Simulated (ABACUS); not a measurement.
Electronic-structure run, with input and output: HfS2 (part 1 of 2)

System: HfS2 (P-3m1, 3 atoms in the cell).
Method: Kohn-Sham DFT of a periodic cell, PBE, PseudoDojo NC SR 0.5 PBE standard, no spin polarisation (ABACUS 3.10.1).

The structure derives from a Materials Project entry.

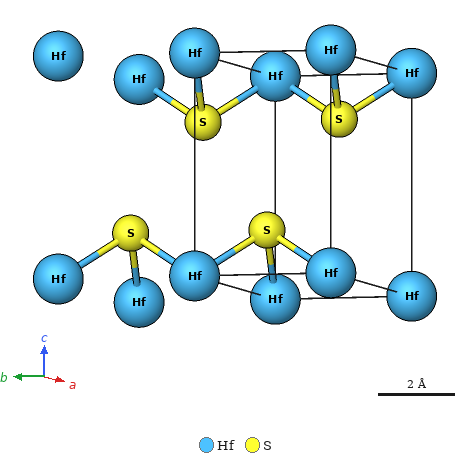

**Figure 1.** The input geometry (ball-and-stick view of the cell of the calculation, repeated 1 × 2 × 1, seen at an oblique angle). Near neighbours in the crystal (not all of them lie inside the picture): Hf has 6 S at 2.54 Å; S has 3 Hf at 2.54 Å.

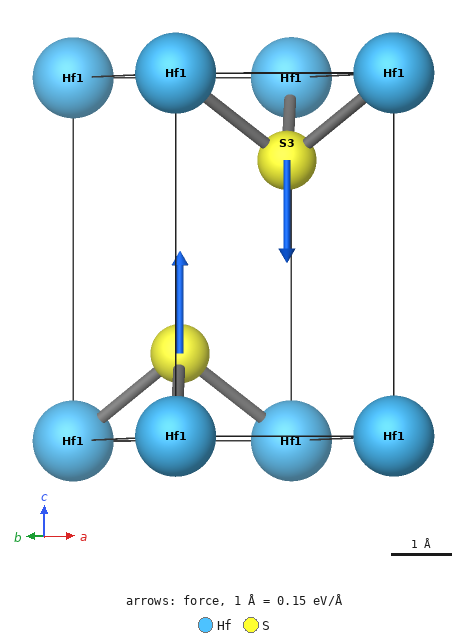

**Figure 2.** Forces on the atoms as blue arrows (ball-and-stick view of the cell of the calculation, seen at an oblique angle; atoms are numbered from 1 in the order of the input). The largest act on S2, S3 (0.26 eV/Å). The geometry is not a stationary point of this energy.

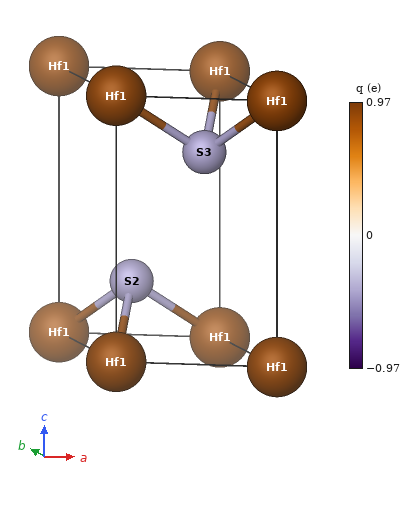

**Figure 3.** Mulliken charges, as the colour of each atom (ball-and-stick view of the cell of the calculation, seen slightly off an axis; atoms are numbered from 1 in the order of the input). By element: Hf +0.92 and S −0.46 e.

The input and output of the run follow.

Input file
```python
"""ABACUS run from a structure file: ASE reads it, the script writes STRU, KPT and INPUT."""
import re
import subprocess
from ase.io import read
from ase.units import Bohr

atoms = read("HfS2.cif")
atoms = atoms[(-atoms.numbers).argsort(kind="stable")]  # ABACUS lists atoms element by element
pseudo = {'Hf': 'Hf.upf', 'S': 'S.upf'}
orbital = {'Hf': 'Hf_confined-atom_8au_4s3p3d1f.orb', 'S': 'S_confined-atom_7au_3s3p2d1f.orb'}
magmoms = None
kmesh = [7, 7, 5]
params = {
    'suffix': 'HfS2',
    'calculation': 'scf',
    'basis_type': 'lcao',
    'pseudo_dir': './',
    'orbital_dir': './',
    'symmetry': 1,
    'dft_functional': 'pbe',
    'ecutwfc': 100,
    'pseudo_rcut': 10,
    'nspin': 1,
    'nbands': 22,
    'ks_solver': 'genelpa',
    'smearing_method': 'fd',
    'smearing_sigma': 0.00367493,
    'scf_thr': 1e-07,
    'scf_nmax': 100,
    'mixing_type': 'broyden',
    'mixing_beta': 0.7,
    'cal_force': 1,
    'cal_stress': 1,
    'out_mul': 1,
    'out_chg': 1,
    'out_pot': 2,
    'out_elf': 1,
}

symbols = atoms.get_chemical_symbols()
elements = list(dict.fromkeys(symbols))
lines = ["ATOMIC_SPECIES"] + [f"{e} {atoms.get_masses()[symbols.index(e)]:.4f} {pseudo[e]}" for e in elements]
if orbital:
    lines += ["", "NUMERICAL_ORBITAL"] + [orbital[e] for e in elements]
lines += ["", "LATTICE_CONSTANT", f"{1 / Bohr:.10f}", "", "LATTICE_VECTORS"]
lines += [" ".join(f"{x:.10f}" for x in v) for v in atoms.cell]
lines += ["", "ATOMIC_POSITIONS", "Direct"]
for e in elements:
    lines += ["", e, "0.0", str(symbols.count(e))]
    for i, p in enumerate(atoms.get_scaled_positions(wrap=False)):
        if symbols[i] == e:
            mag = "" if magmoms is None else " mag " + " ".join(str(x) for x in (magmoms[i] if isinstance(magmoms[i], list) else [magmoms[i]]))
            lines.append(" ".join(f"{x:.10f}" for x in p) + " 1 1 1" + mag)
open("STRU", "w").write("\n".join(lines) + "\n")
open("KPT", "w").write("K_POINTS\n0\nGamma\n%d %d %d 0 0 0\n" % tuple(kmesh))
open("INPUT", "w").write("INPUT_PARAMETERS\n" + "".join(f"{k:<20s}{v}\n" for k, v in params.items()))

done = subprocess.run(['mpirun', '-np', '4', 'abacus'])
if done.returncode:
    raise SystemExit(done.returncode)
log = open("OUT.HfS2/running_scf.log").read()
print("final energy (eV):", re.findall(r"FINAL_ETOT_IS (\S+)", log))
```

File HfS2.cif
```
data_HfS2
_cell_length_a 3.63966418
_cell_length_b 3.63966418
_cell_length_c 6.05556247
_cell_angle_alpha 90.00000000
_cell_angle_beta 90.00000000
_cell_angle_gamma 120.00000000
_space_group_name_H-M_alt 'P1'
_space_group_name_Hall 'P 1'
_space_group_IT_number 1
loop_
_space_group_symop_operation_xyz
'x,y,z'
loop_
_atom_site_label
_atom_site_type_symbol
_atom_site_symmetry_multiplicity
_atom_site_Wyckoff_symbol
_atom_site_fract_x
_atom_site_fract_y
_atom_site_fract_z
_atom_site_occupancy
Hf1 Hf 1 a 0.0000000000 0.0000000000 0.0000000000 1
S1 S 1 a 0.3333333333 0.6666666667 0.2360479500 1
S2 S 1 a 0.6666666667 0.3333333333 0.7639520500 1
```

File INPUT
```
INPUT_PARAMETERS
suffix              HfS2
calculation         scf
basis_type          lcao
pseudo_dir          ./
orbital_dir         ./
symmetry            1
dft_functional      pbe
ecutwfc             100
pseudo_rcut         10
nspin               1
nbands              22
ks_solver           genelpa
smearing_method     fd
smearing_sigma      0.00367493
scf_thr             1e-07
scf_nmax            100
mixing_type         broyden
mixing_beta         0.7
cal_force           1
cal_stress          1
out_mul             1
out_chg             1
out_pot             2
out_elf             1
```

File STRU
```
ATOMIC_SPECIES
Hf 178.4900 Hf.upf
S 32.0600 S.upf

NUMERICAL_ORBITAL
Hf_confined-atom_8au_4s3p3d1f.orb
S_confined-atom_7au_3s3p2d1f.orb

LATTICE_CONSTANT
1.8897261258

LATTICE_VECTORS
3.6396641800 0.0000000000 0.0000000000
-1.8198320900 3.1520416411 0.0000000000
0.0000000000 0.0000000000 6.0555624700

ATOMIC_POSITIONS
Direct

Hf
0.0
1
0.0000000000 0.0000000000 0.0000000000 1 1 1

S
0.0
2
0.3333333333 0.6666666667 0.2360479500 1 1 1
0.6666666667 0.3333333333 0.7639520500 1 1 1
```

File KPT
```
K_POINTS
0
Gamma
7 7 5 0 0 0
```

Command:
```bash
OMP_NUM_THREADS=1 python run_abacus.py > log
```

What the program printed
```
ABACUS v3.10.1

               Atomic-orbital Based Ab-initio Computation at UStc

 ------------------------------------------------------------------------------------

 READING GENERAL INFORMATION
                           global_out_dir = OUT.HfS2/
                           global_in_card = INPUT
                               pseudo_dir = ./
                              orbital_dir = ./
                                    DSIZE = 4
                                    GSIZE = 1

 READING UNITCELL INFORMATION
                                    ntype = 2
                  lattice constant (Bohr) = 1.88973
              lattice constant (Angstrom) = 1

 READING ATOM TYPE 1
                               atom label = Hf
                      L=0, number of zeta = 4
                      L=1, number of zeta = 3
                      L=2, number of zeta = 3
                      L=3, number of zeta = 1
             number of atom for this type = 1

 READING ATOM TYPE 2
                               atom label = S
                      L=0, number of zeta = 3
                      L=1, number of zeta = 3
                      L=2, number of zeta = 2
                      L=3, number of zeta = 1
             number of atom for this type = 2

                        TOTAL ATOM NUMBER = 3
DIRECT COORDINATES
    atom                   x                   y                   z     mag                  vx                  vy                  vz
taud_Hf1            0.0000000000        0.0000000000        0.0000000000  0.0000        0.0000000000        0.0000000000        0.0000000000
taud_S1            0.3333333333        0.6666666667        0.2360479500  0.0000        0.0000000000        0.0000000000        0.0000000000
taud_S2            0.6666666667        0.3333333333        0.7639520500  0.0000        0.0000000000        0.0000000000        0.0000000000

                          Volume (Bohr^3) = 468.818
                             Volume (A^3) = 69.4716

 Lattice vectors: (Cartesian coordinate: in unit of a_0)
             +3.63966                  +0                  +0
             -1.81983            +3.15204                  +0
                   +0                  +0            +6.05556
 Reciprocal vectors: (Cartesian coordinate: in unit of 2 pi/a_0)
            +0.274751           +0.158627                  -0
                   -0           +0.317255                  -0
                   +0                  -0           +0.165137
 The esolver type has been set to : ksdft_lcao

                PAO radial cut off (Bohr) = 10

 Read in pseudopotential file is Hf.upf
                     pseudopotential type = NC
          exchange-correlation functional = PBE
                 nonlocal core correction = 1
                        valence electrons = 12
                                     lmax = 3
                           number of zeta = 4
                     number of projectors = 8
                           L of projector = 0
                           L of projector = 0
                           L of projector = 1
                           L of projector = 1
                           L of projector = 2
                           L of projector = 2
                           L of projector = 3
                           L of projector = 3
                PAO radial cut off (Bohr) = 10

 Read in pseudopotential file is S.upf
                     pseudopotential type = NC
          exchange-correlation functional = PBE
                 nonlocal core correction = 1
                        valence electrons = 6
                                     lmax = 2
                           number of zeta = 2
                     number of projectors = 6
                           L of projector = 0
                           L of projector = 0
                           L of projector = 1
                           L of projector = 1
                           L of projector = 2
                           L of projector = 2
     initial pseudo atomic orbital number = 18

 SETUP THE ELECTRONS NUMBER
            electron number of element Hf = 12
      total electron number of element Hf = 12
             electron number of element S = 6
       total electron number of element S = 12
            AUTOSET number of electrons:  = 24
                           occupied bands = 12
                                   NLOCAL = 93
                                   NBANDS = 22
                                   NBANDS = 22
                                   NLOCAL = 93

%%%%%%%%%%%%%%%%%%%%%%%%%%%%%%%%%%%%%%%%%%%%%%%%%%%%%%%%%%%%%%%%%%%%%%%%%%%%%%%%%%%%%%%%%%%%%%%%%%%%%%%%%%
 Warning: the number of valence electrons in pseudopotential > 4 for Hf: [Xe] 4f14 5d2 6s2
 Pseudopotentials with additional electrons can yield (more) accurate outcomes, but may be less efficient.
 If you're confident that your chosen pseudopotential is appropriate, you can safely ignore this warning.
%%%%%%%%%%%%%%%%%%%%%%%%%%%%%%%%%%%%%%%%%%%%%%%%%%%%%%%%%%%%%%%%%%%%%%%%%%%%%%%%%%%%%%%%%%%%%%%%%%%%%%%%%%

 SETUP THE PLANE WAVE BASIS
 energy cutoff for charge/potential (unit:Ry) = 400
            fft grid for charge/potential = [ 45, 45, 75 ]
                        fft grid division = [ 5, 5, 5 ]
        big fft grid for charge/potential = [ 9, 9, 15 ]
                                     nbxx = 324
                                     nrxx = 40500

 SETUP PLANE WAVES FOR CHARGE/POTENTIAL
                    number of plane waves = 63217
                         number of sticks = 1285

 PARALLEL PW FOR CHARGE/POTENTIAL
     PROC   COLUMNS(POT)             PW
        1            321          15803
        2            322          15812
        3            321          15801
        4            321          15801
 --------------- sum -------------------
        4           1285          63217
                            number of |g| = 2664
                                  max |g| = 36.1756
                                  min |g| = 0.100651

----------- Double Check Mixing Parameters Begin ------------
mixing_type: broyden
mixing_beta: 0.7
mixing_gg0: 1
mixing_gg0_min: 0.1
mixing_ndim: 8
----------- Double Check Mixing Parameters End ------------

 LATTICE VECTORS: (CARTESIAN COORDINATE: IN UNIT OF A0)
             +3.63966                  +0                  +0
             -1.81983            +3.15204                  +0
                   +0                  +0            +6.05556
                       right hand lattice = 1
                                   NORM_A = 3.63966
                                   NORM_B = 3.63966
                                   NORM_C = 6.05556
                           ALPHA (DEGREE) = 90
                           BETA  (DEGREE) = 90
                           GAMMA (DEGREE) = 120

 The lattice vectors have been changed (STRU_SIMPLE.cif)

(for optimal symmetric configuration:)
                             BRAVAIS TYPE = 4
                     BRAVAIS LATTICE NAME = 04. Hexagonal cell
                                    ibrav = 4
                                    IBRAV = 4
                                  BRAVAIS = HEXAGONAL CELL
                       LATTICE CONSTANT A = 3.63966
                                C/A RATIO = 1.66377
Original cell was already a primitive cell.
                        ROTATION MATRICES = 24
              PURE POINT GROUP OPERATIONS = 12
                   SPACE GROUP OPERATIONS = 12
                                       C2 = 3
                                       C3 = 2
                                       C4 = 0
                                       C6 = 0
                                       S1 = 3
                                       S3 = 0
                                       S4 = 0
                                       S6 = 2
                              POINT GROUP = D_3d
                                       C2 = 3
                                       C3 = 2
                                       C4 = 0
                                       C6 = 0
                                       S1 = 3
                                       S3 = 0
                                       S4 = 0
                                       S6 = 2
               POINT GROUP IN SPACE GROUP = D_3d

 SETUP K-POINTS
                                    nspin = 1
                   Input type of k points = Monkhorst-Pack(Gamma)
                                   nkstot = 245
                       right hand lattice = 1
(for reciprocal lattice: )
                             BRAVAIS TYPE = 4
                     BRAVAIS LATTICE NAME = 04. Hexagonal cell
                                    ibrav = 4
                       right hand lattice = 1
(for k-lattice: )
                             BRAVAIS TYPE = 4
                     BRAVAIS LATTICE NAME = 04. Hexagonal cell
                                    ibrav = 4
                       right hand lattice = 1
                        ROTATION MATRICES = 24
                               nkstot_ibz = 32
K-POINTS REDUCTION ACCORDING TO SYMMETRY
     IBZ    DIRECT_X    DIRECT_Y    DIRECT_Z  WEIGHT  ibz2bz
       1  0.00000000  0.00000000  0.00000000  0.0041       0
       2 -0.14285714  0.14285714  0.00000000  0.0245       1
       3 -0.28571429  0.28571429  0.00000000  0.0245       2
       4 -0.42857143  0.42857143  0.00000000  0.0245       3
       5 -0.14285714  0.28571429  0.00000000  0.0245       8
       6 -0.28571429  0.42857143  0.00000000  0.0490       9
       7  0.42857143  0.42857143  0.00000000  0.0245      10
       8  0.42857143  0.28571429  0.00000000  0.0245      16
       9  0.00000000  0.00000000  0.20000000  0.0082      49
      10 -0.14285714  0.14285714  0.20000000  0.0245      50
      11 -0.28571429  0.28571429  0.20000000  0.0245      51
      12 -0.42857143  0.42857143  0.20000000  0.0245      52
      13  0.42857143 -0.42857143  0.20000000  0.0245      53
      14  0.28571429 -0.28571429  0.20000000  0.0245      54
      15  0.14285714 -0.14285714  0.20000000  0.0245      55
      16 -0.14285714  0.28571429  0.20000000  0.0490      57
      17 -0.28571429  0.42857143  0.20000000  0.0490      58
      18  0.42857143  0.42857143  0.20000000  0.0490      59
      19  0.42857143 -0.28571429  0.20000000  0.0490      60
      20  0.42857143  0.28571429  0.20000000  0.0490      65
      21  0.00000000  0.00000000  0.40000000  0.0082      98
      22 -0.14285714  0.14285714  0.40000000  0.0245      99
      23 -0.28571429  0.28571429  0.40000000  0.0245     100
      24 -0.42857143  0.42857143  0.40000000  0.0245     101
      25  0.42857143 -0.42857143  0.40000000  0.0245     102
      26  0.28571429 -0.28571429  0.40000000  0.0245     103
      27  0.14285714 -0.14285714  0.40000000  0.0245     104
      28 -0.14285714  0.28571429  0.40000000  0.0490     106
      29 -0.28571429  0.42857143  0.40000000  0.0490     107
      30  0.42857143  0.42857143  0.40000000  0.0490     108
[... 2 further k points ...]

                               nkstot now = 32
[... K-POINTS DIRECT COORDINATES: 32 rows ...]

           k-point number in this process = 32
       minimum distributed K point number = 32
[... stars of the k points ...]

[... K-POINTS CARTESIAN COORDINATES: 32 rows ...]

[... K-POINTS DIRECT COORDINATES: 32 rows ...]

 SETUP PLANE WAVES FOR WAVE FUNCTIONS
     energy cutoff for wavefunc (unit:Ry) = 100
              fft grid for wave functions = [ 45, 45, 75 ]
                    number of plane waves = 9969
                         number of sticks = 379

 PARALLEL PW FOR WAVE FUNCTIONS
     PROC   COLUMNS(POT)             PW
        1             95           2495
        2             94           2490
        3             95           2493
        4             95           2491
 --------------- sum -------------------
        4            379           9969

 SET NONLOCAL PSEUDOPOTENTIAL PROJECTORS
 SET NONLOCAL PSEUDOPOTENTIAL PROJECTORS
 max number of nonlocal projetors among all species is 8

 -------------------------------------------
 SELF-CONSISTENT
 -------------------------------------------

 SETUP SEARCHING RADIUS FOR PROGRAM TO SEARCH ADJACENT ATOMS
                  longest orb rcut (Bohr) = 8
   longest nonlocal projector rcut (Bohr) = 2.46
                     search radius (Bohr) = 20.9
              searching radius is (Bohr)) = 20.9
         searching radius unit is (Bohr)) = 1.89
                         PeriodicBoundary = 1
                        Radius(unit:lat0) = 11.1
                                   glayer = [ 5, 5, 3 ]
                             glayer_minus = [ 4, 4, 2 ]
```
